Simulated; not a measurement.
**Geometry relaxation of MnSi₁₅C₁₆ (charge +4) (part 3 of 3)**

Continued. System: MnSi₁₅C₁₆ (defect cell, 32 atoms in the cell, total charge +4). Method: DFT, PBE, plane waves, PAW, spin-polarised; cutoff 420 eV, 4×4×4 k-mesh, Gaussian smearing of 0.01 eV, collinear spins. The structure derives from a Materials Project entry. Some settings of this run were made unusual or wrong on purpose.

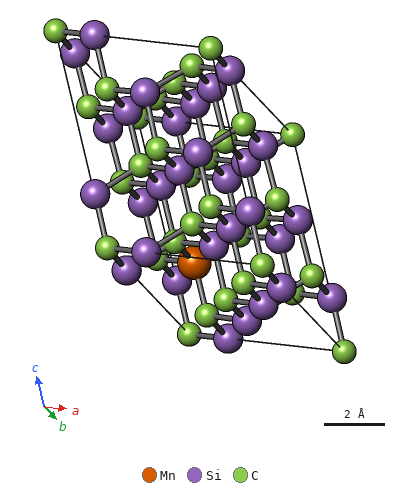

The geometry at step 4 of the log (ball-and-stick view of the cell of the calculation, seen at an oblique angle).

### Output, continued
```
--- Relaxed structure (6 steps of the walk, 6 accepted, 0 SCFs on fresh bases) ---
  F+E_penalty+E_count = -17492.77735879 eV   max|allowed force component| = 1.164e-2 eV/Å
  atoms:
    - { symbol: Mn, position: [0.25000000000000006, 0.7500000000000001, 0.25000000000000006] }
    - { symbol: Si, position: [0.002370395231848635, 0.7500000000000001, 0.5053686536038342] }
    - { symbol: Si, position: [0.5053686536038342, 0.5023703952318487, 0.25] }
    - { symbol: Si, position: [0.25, 0.5023703952318487, 0.5053686536038342] }
    - { symbol: Si, position: [-0.005368653603834164, 0.4946313463961659, 0.7470017416280146] }
    - { symbol: Si, position: [0.7500000000000001, 0.7500000000000001, 0.7500000000000001] }
    - { symbol: Si, position: [0.5053686536038342, 0.7500000000000001, 0.002370395231848607] }
    - { symbol: Si, position: [0.002370395231848607, 0.005368653603834123, 0.25] }
    - { symbol: Si, position: [0.7500000000000001, 0.25000000000000006, 0.25000000000000006] }
    - { symbol: Si, position: [0.4976296047681514, 0.25299825837198553, 0.4976296047681514] }
    - { symbol: Si, position: [0.25000000000000006, 0.25000000000000006, 0.7500000000000001] }
    - { symbol: Si, position: [-0.005368653603834164, 0.2470017416280145, -0.005368653603834164] }
    - { symbol: Si, position: [0.7470017416280145, 0.4946313463961658, -0.005368653603834164] }
    - { symbol: Si, position: [0.7529982583719856, -0.0023703952318486488, 0.49762960476815143] }
    - { symbol: Si, position: [0.49762960476815143, -0.0023703952318486488, 0.7529982583719856] }
    - { symbol: Si, position: [0.25, 0.005368653603834081, 0.002370395231848621] }
    - { symbol: C, position: [0.25, 0.5080190094714778, 0.25] }
    - { symbol: C, position: [0.0002609041537173821, 0.5002609041537175, 0.5016357729736919] }
    - { symbol: C, position: [0.4997390958462826, 0.2513748688199744, 0.25000000000000006] }
    - { symbol: C, position: [0.25000000000000006, 0.2513748688199744, 0.4997390958462826] }
    - { symbol: C, position: [-0.0016357729736918014, 0.2486251311800256, 0.7486251311800257] }
    - { symbol: C, position: [0.7486251311800257, 0.49836422702630834, 0.7486251311800257] }
    - { symbol: C, position: [0.5016357729736919, 0.5002609041537175, 0.00026090415371735976] }
    - { symbol: C, position: [1.0080190094714783, 0.7500000000000003, 0.25] }
    - { symbol: C, position: [0.7513748688199745, -0.0002609041537174339, 0.25000000000000006] }
    - { symbol: C, position: [0.4919809905285221, -0.008019009471477795, 0.4919809905285221] }
    - { symbol: C, position: [0.25000000000000006, -0.0002609041537174339, 0.7513748688199745] }
    - { symbol: C, position: [0.0002609041537173603, 0.0016357729736917492, 0.0002609041537173603] }
    - { symbol: C, position: [0.7486251311800257, 0.2486251311800256, -0.0016357729736918014] }
    - { symbol: C, position: [0.7513748688199745, 0.7500000000000001, 0.4997390958462826] }
    - { symbol: C, position: [0.4997390958462827, 0.7500000000000002, 0.7513748688199745] }
    - { symbol: C, position: [0.2499999999999999, 0.75, 0.008019009471477767] }
```

### Trajectory as extended XYZ (Å, eV, eV/Å), 6 frames, from step=1 to step=6
```
32
Lattice="-4.3797 -4.3797 4.3797 4.3797 -4.3797 -4.3797 4.3797 4.3797 4.3797" Properties=species:S:1:pos:R:3:forces:R:3 step=1 energy=-17491.93688
Mn    3.2848   -3.2848   -1.0949    0.0000   0.0000   0.0000
Si    5.4739   -1.0957   -1.0994    0.4186   0.4186   0.3510
Si    1.0957   -3.2803    1.0941   -0.4186  -0.3510   0.4186
Si    3.2803   -1.0957    1.0941    0.3510   0.4186   0.4186
Si    5.4754    1.0905    1.0957   -0.4186   0.3510  -0.4186
Si    3.2848   -3.2848    3.2848    0.0000   0.0000   0.0000
Si    1.0957   -5.4739   -1.0994   -0.4186  -0.4186   0.3510
Si    1.0941    1.0994    1.0957    0.4186  -0.3510  -0.4186
Si   -1.0949   -3.2848    3.2848    0.0000   0.0000   0.0000
Si    1.0941   -1.0941    3.2893    0.4186  -0.4186  -0.3510
Si    3.2848    1.0949    3.2848    0.0000   0.0000   0.0000
Si    1.0957   -1.0957   -1.0905   -0.4186   0.4186  -0.3510
Si   -1.0905   -5.4754    1.0957   -0.3510   0.4186  -0.4186
Si   -1.0905   -1.0941    5.4739   -0.3510  -0.4186   0.4186
Si    1.0941    1.0905    5.4739    0.4186   0.3510   0.4186
Si   -1.0994   -1.0941    1.0957    0.3510  -0.4186  -0.4186
C     2.1320   -2.1320    0.0578    1.0665  -1.0665  -1.0665
C     4.3725    0.0024   -0.0072    0.2092  -0.1166   0.2092
C    -0.0072   -2.1923    2.1971    0.2092   0.1166  -0.2092
C     2.1923    0.0072    2.1971   -0.1166  -0.2092  -0.2092
C     4.3773    2.1826    2.1971    0.1166   0.2092  -0.2092
C     2.1971   -2.1971    4.3773   -0.2092   0.2092   0.1166
C    -0.0024   -4.3725   -0.0072    0.1166  -0.2092   0.2092
C     0.0578   -6.5118    2.1320   -1.0665  -1.0665   1.0665
C    -2.1826   -2.1923    4.3725   -0.2092   0.1166   0.2092
C     0.0578   -0.0578    4.4375   -1.0665   1.0665  -1.0665
C     2.1923    2.1826    4.3725   -0.1166   0.2092   0.2092
C    -0.0072    0.0072   -0.0024    0.2092  -0.2092   0.1166
C    -2.1826   -4.3773    2.1971   -0.2092  -0.1166  -0.2092
C     2.1971   -4.3725    2.1923   -0.2092  -0.2092  -0.1166
C     4.3725   -2.1971    2.1923    0.2092   0.2092  -0.1166
C     2.1320   -4.4375   -2.2477    1.0665   1.0665   1.0665
32
Lattice="-4.3797 -4.3797 4.3797 4.3797 -4.3797 -4.3797 4.3797 4.3797 4.3797" Properties=species:S:1:pos:R:3:forces:R:3 step=2 energy=-17492.29367
Mn    3.2848   -3.2848   -1.0949    0.0000   0.0000   0.0000
Si    5.4723   -1.0973   -1.0907    0.3630   0.3630   0.2664
Si    1.0973   -3.2891    1.0926   -0.3630  -0.2664   0.3630
Si    3.2891   -1.0973    1.0926    0.2664   0.3630   0.3630
Si    5.4770    1.0992    1.0973   -0.3630   0.2664  -0.3630
Si    3.2848   -3.2848    3.2848    0.0000   0.0000   0.0000
Si    1.0973   -5.4723   -1.0907   -0.3630  -0.3630   0.2664
Si    1.0926    1.0907    1.0973    0.3630  -0.2664  -0.3630
Si   -1.0949   -3.2848    3.2848    0.0000   0.0000   0.0000
Si    1.0926   -1.0926    3.2805    0.3630  -0.3630  -0.2664
Si    3.2848    1.0949    3.2848    0.0000   0.0000   0.0000
Si    1.0973   -1.0973   -1.0992   -0.3630   0.3630  -0.2664
Si   -1.0992   -5.4770    1.0973   -0.2664   0.3630  -0.3630
Si   -1.0992   -1.0926    5.4723   -0.2664  -0.3630   0.3630
Si    1.0926    1.0992    5.4723    0.3630   0.2664   0.3630
Si   -1.0907   -1.0926    1.0973    0.2664  -0.3630  -0.3630
C     2.1603   -2.1603    0.0295    0.7846  -0.7846  -0.7846
C     4.3799    0.0056    0.0002    0.1102  -0.1169   0.1102
C     0.0002   -2.1955    2.1897    0.1102   0.1169  -0.1102
C     2.1955   -0.0002    2.1897   -0.1169  -0.1102  -0.1102
C     4.3741    2.1900    2.1897    0.1169   0.1102  -0.1102
C     2.1897   -2.1897    4.3741   -0.1102   0.1102   0.1169
C    -0.0056   -4.3799    0.0002    0.1169  -0.1102   0.1102
C     0.0295   -6.5401    2.1603   -0.7846  -0.7846   0.7846
C    -2.1900   -2.1955    4.3799   -0.1102   0.1169   0.1102
C     0.0295   -0.0295    4.4092   -0.7846   0.7846  -0.7846
C     2.1955    2.1900    4.3799   -0.1169   0.1102   0.1102
C     0.0002   -0.0002   -0.0056    0.1102  -0.1102   0.1169
C    -2.1900   -4.3741    2.1897   -0.1102  -0.1169  -0.1102
C     2.1897   -4.3799    2.1955   -0.1102  -0.1102  -0.1169
C     4.3799   -2.1897    2.1955    0.1102   0.1102  -0.1169
C     2.1603   -4.4092   -2.2194    0.7846   0.7846   0.7846
32
Lattice="-4.3797 -4.3797 4.3797 4.3797 -4.3797 -4.3797 4.3797 4.3797 4.3797" Properties=species:S:1:pos:R:3:forces:R:3 step=3 energy=-17492.75108
Mn    3.2848   -3.2848   -1.0949    0.0000   0.0000   0.0000
Si    5.4831   -1.0865   -1.0722    0.0906   0.0906   0.2524
Si    1.0865   -3.3076    1.1034   -0.0906  -0.2524   0.0906
Si    3.3076   -1.0865    1.1034    0.2524   0.0906   0.0906
Si    5.4662    1.1177    1.0865   -0.0906   0.2524  -0.0906
Si    3.2848   -3.2848    3.2848    0.0000   0.0000   0.0000
Si    1.0865   -5.4831   -1.0722   -0.0906  -0.0906   0.2524
Si    1.1034    1.0722    1.0865    0.0906  -0.2524  -0.0906
Si   -1.0949   -3.2848    3.2848    0.0000   0.0000   0.0000
Si    1.1034   -1.1034    3.2620    0.0906  -0.0906  -0.2524
Si    3.2848    1.0949    3.2848    0.0000   0.0000   0.0000
Si    1.0865   -1.0865   -1.1177   -0.0906   0.0906  -0.2524
Si   -1.1177   -5.4662    1.0865   -0.2524   0.0906  -0.0906
Si   -1.1177   -1.1034    5.4831   -0.2524  -0.0906   0.0906
Si    1.1034    1.1177    5.4831    0.0906   0.2524   0.0906
Si   -1.0722   -1.1034    1.0865    0.2524  -0.0906  -0.0906
C     2.2286   -2.2286   -0.0387   -0.0674   0.0674   0.0674
C     4.3884    0.0071    0.0087   -0.0506  -0.1621  -0.0506
C     0.0087   -2.1970    2.1812   -0.0506   0.1621   0.0506
C     2.1970   -0.0087    2.1812   -0.1621   0.0506   0.0506
C     4.3726    2.1986    2.1812    0.1621  -0.0506   0.0506
C     2.1812   -2.1812    4.3726    0.0506  -0.0506   0.1621
C    -0.0071   -4.3884    0.0087    0.1621   0.0506  -0.0506
C    -0.0387   -6.6083    2.2286    0.0674   0.0674  -0.0674
C    -2.1986   -2.1970    4.3884    0.0506   0.1621  -0.0506
C    -0.0387    0.0387    4.3410    0.0674  -0.0674   0.0674
C     2.1970    2.1986    4.3884   -0.1621  -0.0506  -0.0506
C     0.0087   -0.0087   -0.0071   -0.0506   0.0506   0.1621
C    -2.1986   -4.3726    2.1812    0.0506  -0.1621   0.0506
C     2.1812   -4.3884    2.1970    0.0506   0.0506  -0.1621
C     4.3884   -2.1812    2.1970   -0.0506  -0.0506  -0.1621
C     2.2286   -4.3410   -2.1511   -0.0674  -0.0674  -0.0674
32
Lattice="-4.3797 -4.3797 4.3797 4.3797 -4.3797 -4.3797 4.3797 4.3797 4.3797" Properties=species:S:1:pos:R:3:forces:R:3 step=4 energy=-17492.77109
Mn    3.2848   -3.2848   -1.0949    0.0000   0.0000   0.0000
Si    5.4916   -1.0780   -1.0557   -0.0794  -0.0794  -0.0875
Si    1.0780   -3.3240    1.1118    0.0794   0.0875  -0.0794
Si    3.3240   -1.0780    1.1118   -0.0875  -0.0794  -0.0794
Si    5.4578    1.1341    1.0780    0.0794  -0.0875   0.0794
Si    3.2848   -3.2848    3.2848    0.0000   0.0000   0.0000
Si    1.0780   -5.4916   -1.0557    0.0794   0.0794  -0.0875
Si    1.1118    1.0557    1.0780   -0.0794   0.0875   0.0794
Si   -1.0949   -3.2848    3.2848    0.0000   0.0000   0.0000
Si    1.1118   -1.1118    3.2456   -0.0794   0.0794   0.0875
Si    3.2848    1.0949    3.2848    0.0000   0.0000   0.0000
Si    1.0780   -1.0780   -1.1341    0.0794  -0.0794   0.0875
Si   -1.1341   -5.4578    1.0780    0.0875  -0.0794   0.0794
Si   -1.1341   -1.1118    5.4916    0.0875   0.0794  -0.0794
Si    1.1118    1.1341    5.4916   -0.0794  -0.0875  -0.0794
Si   -1.0557   -1.1118    1.0780   -0.0875   0.0794   0.0794
C     2.2254   -2.2254   -0.0355   -0.0001   0.0001   0.0001
C     4.3883    0.0051    0.0086   -0.0243   0.0579  -0.0243
C     0.0086   -2.1950    2.1812   -0.0243  -0.0579   0.0243
C     2.1950   -0.0086    2.1812    0.0579   0.0243   0.0243
C     4.3746    2.1985    2.1812   -0.0579  -0.0243   0.0243
C     2.1812   -2.1812    4.3746    0.0243  -0.0243  -0.0579
C    -0.0051   -4.3883    0.0086   -0.0579   0.0243  -0.0243
C    -0.0355   -6.6051    2.2254    0.0001   0.0001  -0.0001
C    -2.1985   -2.1950    4.3883    0.0243  -0.0579  -0.0243
C    -0.0355    0.0355    4.3442    0.0001  -0.0001   0.0001
C     2.1950    2.1985    4.3883    0.0579  -0.0243  -0.0243
C     0.0086   -0.0086   -0.0051   -0.0243   0.0243  -0.0579
C    -2.1985   -4.3746    2.1812    0.0243   0.0579   0.0243
C     2.1812   -4.3883    2.1950    0.0243   0.0243   0.0579
C     4.3883   -2.1812    2.1950   -0.0243  -0.0243   0.0579
C     2.2254   -4.3442   -2.1543   -0.0001  -0.0001  -0.0001
32
Lattice="-4.3797 -4.3797 4.3797 4.3797 -4.3797 -4.3797 4.3797 4.3797 4.3797" Properties=species:S:1:pos:R:3:forces:R:3 step=5 energy=-17492.77736
Mn    3.2848   -3.2848   -1.0949    0.0000   0.0000   0.0000
Si    5.4878   -1.0818   -1.0610    0.0093   0.0093  -0.0036
Si    1.0818   -3.3187    1.1081   -0.0093   0.0036   0.0093
Si    3.3187   -1.0818    1.1081   -0.0036   0.0093   0.0093
Si    5.4615    1.1288    1.0818   -0.0093  -0.0036  -0.0093
Si    3.2848   -3.2848    3.2848    0.0000   0.0000   0.0000
Si    1.0818   -5.4878   -1.0610   -0.0093  -0.0093  -0.0036
Si    1.1081    1.0610    1.0818    0.0093   0.0036  -0.0093
Si   -1.0949   -3.2848    3.2848    0.0000   0.0000   0.0000
Si    1.1081   -1.1081    3.2509    0.0093  -0.0093   0.0036
Si    3.2848    1.0949    3.2848    0.0000   0.0000   0.0000
Si    1.0818   -1.0818   -1.1288   -0.0093   0.0093   0.0036
Si   -1.1288   -5.4615    1.0818    0.0036   0.0093  -0.0093
Si   -1.1288   -1.1081    5.4878    0.0036  -0.0093   0.0093
Si    1.1081    1.1288    5.4878    0.0093  -0.0036   0.0093
Si   -1.0610   -1.1081    1.0818   -0.0036  -0.0093  -0.0093
C     2.2250   -2.2250   -0.0351    0.0115  -0.0115  -0.0115
C     4.3869    0.0049    0.0072    0.0066   0.0094   0.0066
C     0.0072   -2.1947    2.1827    0.0066  -0.0094  -0.0066
C     2.1947   -0.0072    2.1827    0.0094  -0.0066  -0.0066
C     4.3748    2.1970    2.1827   -0.0094   0.0066  -0.0066
C     2.1827   -2.1827    4.3748   -0.0066   0.0066  -0.0094
C    -0.0049   -4.3869    0.0072   -0.0094  -0.0066   0.0066
C    -0.0351   -6.6047    2.2250   -0.0115  -0.0115   0.0115
C    -2.1970   -2.1947    4.3869   -0.0066  -0.0094   0.0066
C    -0.0351    0.0351    4.3446   -0.0115   0.0115  -0.0115
C     2.1947    2.1970    4.3869    0.0094   0.0066   0.0066
C     0.0072   -0.0072   -0.0049    0.0066  -0.0066  -0.0094
C    -2.1970   -4.3748    2.1827   -0.0066   0.0094  -0.0066
C     2.1827   -4.3869    2.1947   -0.0066  -0.0066   0.0094
C     4.3869   -2.1827    2.1947    0.0066   0.0066   0.0094
C     2.2250   -4.3446   -2.1547    0.0115   0.0115   0.0115
32
Lattice="-4.3797 -4.3797 4.3797 4.3797 -4.3797 -4.3797 4.3797 4.3797 4.3797" Properties=species:S:1:pos:R:3:forces:R:3 step=6 energy=-17492.77736
Mn    3.2848   -3.2848   -1.0949    0.0000   0.0000   0.0000
Si    5.4878   -1.0818   -1.0610    0.0093   0.0093  -0.0036
Si    1.0818   -3.3187    1.1081   -0.0093   0.0036   0.0093
Si    3.3187   -1.0818    1.1081   -0.0036   0.0093   0.0093
Si    5.4615    1.1288    1.0818   -0.0093  -0.0036  -0.0093
Si    3.2848   -3.2848    3.2848    0.0000   0.0000   0.0000
Si    1.0818   -5.4878   -1.0610   -0.0093  -0.0093  -0.0036
Si    1.1081    1.0610    1.0818    0.0093   0.0036  -0.0093
Si   -1.0949   -3.2848    3.2848    0.0000   0.0000   0.0000
Si    1.1081   -1.1081    3.2509    0.0093  -0.0093   0.0036
Si    3.2848    1.0949    3.2848    0.0000   0.0000   0.0000
Si    1.0818   -1.0818   -1.1288   -0.0093   0.0093   0.0036
Si   -1.1288   -5.4615    1.0818    0.0036   0.0093  -0.0093
Si   -1.1288   -1.1081    5.4878    0.0036  -0.0093   0.0093
Si    1.1081    1.1288    5.4878    0.0093  -0.0036   0.0093
Si   -1.0610   -1.1081    1.0818   -0.0036  -0.0093  -0.0093
C     2.2250   -2.2250   -0.0351    0.0116  -0.0116  -0.0116
C     4.3869    0.0049    0.0072    0.0066   0.0094   0.0066
C     0.0072   -2.1947    2.1827    0.0066  -0.0094  -0.0066
C     2.1947   -0.0072    2.1827    0.0094  -0.0066  -0.0066
C     4.3748    2.1970    2.1827   -0.0094   0.0066  -0.0066
C     2.1827   -2.1827    4.3748   -0.0066   0.0066  -0.0094
C    -0.0049   -4.3869    0.0072   -0.0094  -0.0066   0.0066
C    -0.0351   -6.6047    2.2250   -0.0116  -0.0116   0.0116
C    -2.1970   -2.1947    4.3869   -0.0066  -0.0094   0.0066
C    -0.0351    0.0351    4.3446   -0.0116   0.0116  -0.0116
C     2.1947    2.1970    4.3869    0.0094   0.0066   0.0066
C     0.0072   -0.0072   -0.0049    0.0066  -0.0066  -0.0094
C    -2.1970   -4.3748    2.1827   -0.0066   0.0094  -0.0066
C     2.1827   -4.3869    2.1947   -0.0066  -0.0066   0.0094
C     4.3869   -2.1827    2.1947    0.0066   0.0066   0.0094
C     2.2250   -4.3446   -2.1547    0.0116   0.0116   0.0116
```

This output came from the following input.

### The input
```yaml
crystal:
  lattice:
    - [-4.3797259407, -4.3797259407, 4.3797259407]
    - [4.3797259407, -4.3797259407, -4.3797259407]
    - [4.3797259407, 4.3797259407, 4.3797259407]
  atoms:
    - { symbol: Mn, position: [0.25, 0.75, 0.25], spin: 2.0 }
    - { symbol: Si, position: [-0.0004204352, 0.75, 0.499399208] }
    - { symbol: Si, position: [0.499399208, 0.4995795648, 0.25] }
    - { symbol: Si, position: [0.25, 0.4995795648, 0.499399208] }
    - { symbol: Si, position: [0.000600792, 0.500600792, 0.7501803567] }
    - { symbol: Si, position: [0.75, 0.75, 0.75] }
    - { symbol: Si, position: [0.499399208, 0.75, -0.0004204352] }
    - { symbol: Si, position: [-0.0004204352, -0.000600792, 0.25] }
    - { symbol: Si, position: [0.75, 0.25, 0.25] }
    - { symbol: Si, position: [0.5004204352, 0.2498196433, 0.5004204352] }
    - { symbol: Si, position: [0.25, 0.25, 0.75] }
    - { symbol: Si, position: [0.000600792, 0.2501803567, 0.000600792] }
    - { symbol: Si, position: [0.7501803567, 0.500600792, 0.000600792] }
    - { symbol: Si, position: [0.7498196433, 0.0004204352, 0.5004204352] }
    - { symbol: Si, position: [0.5004204352, 0.0004204352, 0.7498196433] }
    - { symbol: Si, position: [0.25, -0.000600792, -0.0004204352] }
    - { symbol: C, position: [0.25, 0.4867994933, 0.25] }
    - { symbol: C, position: [-0.0011000775, 0.4988999225, 0.4983490857] }
    - { symbol: C, position: [0.5011000775, 0.2494491632, 0.25] }
    - { symbol: C, position: [0.25, 0.2494491632, 0.5011000775] }
    - { symbol: C, position: [0.0016509143, 0.2505508368, 0.7505508368] }
    - { symbol: C, position: [0.7505508368, 0.5016509143, 0.7505508368] }
    - { symbol: C, position: [0.4983490857, 0.4988999225, -0.0011000775] }
    - { symbol: C, position: [0.9867994933, 0.75, 0.25] }
    - { symbol: C, position: [0.7494491632, 0.0011000775, 0.25] }
    - { symbol: C, position: [0.5132005067, 0.0132005067, 0.5132005067] }
    - { symbol: C, position: [0.25, 0.0011000775, 0.7494491632] }
    - { symbol: C, position: [-0.0011000775, -0.0016509143, -0.0011000775] }
    - { symbol: C, position: [0.7505508368, 0.2505508368, 0.0016509143] }
    - { symbol: C, position: [0.7494491632, 0.75, 0.5011000775] }
    - { symbol: C, position: [0.5011000775, 0.75, 0.7494491632] }
    - { symbol: C, position: [0.25, 0.75, -0.0132005067] }
  host:
    lattice:
      - [0.0, 2.1898629703, 2.1898629703]
      - [2.1898629703, 0.0, 2.1898629703]
      - [2.1898629703, 2.1898629703, 0.0]
    atoms:
      - { symbol: Si, position: [0.25, 0.25, 0.25] }
      - { symbol: C, position: [0.0, 0.0, 0.0] }
total_charge: 4
basis:
  ecutwfc: 420
  xc_grid: 2
kpoints:
  mp_grid: { grid: [4, 4, 4], shift: [0.5, 0.5, 0.5] }
hamiltonian:
  xc: pbe
scf:
  occupations: { method: gaussian, width: 0.01 }
  max_iter: 100
output:
  forces: true
  eigenvalues: true
magnetization:
  spin_polarized: true
relax:
  adjacent_minimum: "off"
  f_tol: 0.025
  max_steps: 45
```

Run as:
```bash
dft run input.yaml --threads 4 --pin off --max-ram 8192MiB --backend cpu --events-out ev --progress --plain --runs-dir out
```

### Outcome

| quantity | value |
| --- | --- |
| outcome | converged |
| electrons treated | 135 |
| free energy | −17492.7774 eV |
| Fermi energy | 8.893 eV |
| gap on the k-point mesh | none (metallic) |
| net moment of the cell | 0.62 μB |
| integrated absolute moment | 0.89 μB |
| final volume | 336.05 Å³ |
| largest force (length of the vector) at the end | 0.020 eV/Å |
| hardware | 4 threads of Arm Neoverse V1, 24 GiB of memory available, shared host |
| wall time | 2.2 min (CPU time 8.6 min) |
| peak memory | 1.2 GiB |

### What went wrong

This input holds a deliberate fault: a charge that the system can't hold (`total_charge`). So large a charge makes the cell unphysical, and its energy depends on the uniform background. The run converged all the same; its numbers are those of the faulty input and shouldn't be used.
